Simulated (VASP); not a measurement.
System: wurtzite CdSe, space group P6_3mc, 4 atoms in the cell.

```xyz
4
Lattice="4.3097 0.0000 0.0000 -2.1548 3.7323 0.0000 0.0000 0.0000 7.0352" Properties=species:S:1:pos:R:3 pbc="T T T"
Cd    0.0000    2.4882    0.0328
Cd    2.1548    1.2441    3.5504
Se    0.0000    2.4882    2.6757
Se    2.1548    1.2441    6.1933
```

Computed with VASP 6.6.1: r2SCAN, VASP PAW PBE potentials, release 64 (Cd, Se), no spin polarisation, no spin-orbit coupling, 9×9×4 k mesh, 520 eV cutoff.

What will the density of states look like?

There is a gap; over the k points computed it is 1.14 eV (direct to within 0.02 eV). Within the window shown, the tallest peak of the filled states lies 7.9 eV under the valence-band top, at about 26 states per eV and cell.

The PAW data sets were made with another functional. Spin-orbit coupling is left out, which matters for Se. LDA, GGA and most meta-GGA functionals understate gaps. The cell was derived from a database entry in an earlier step, so it needn't be the measured one.

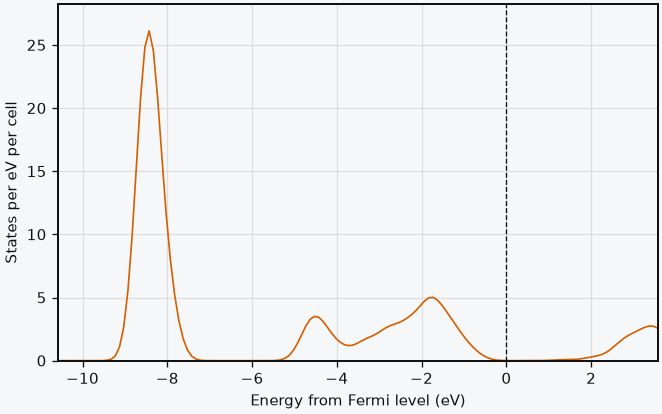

Density of states. Energies are counted from the Fermi level, put mid-gap where there is a gap. The DOS curve is built from the levels of the k mesh with Gaussians 0.55 eV wide, which also blur the band edges; ripples of that width can come from the mesh.

Time and hardware: the r2SCAN band structure behind this (4 atoms in its input) took 7.7 min of wall time on 2 MPI ranks of Intel Xeon Platinum 8559C (Emerald Rapids). Launch command: `mpirun -np 2 vasp_std > vasp.out`. The host was shared with other jobs, which can slow a run.
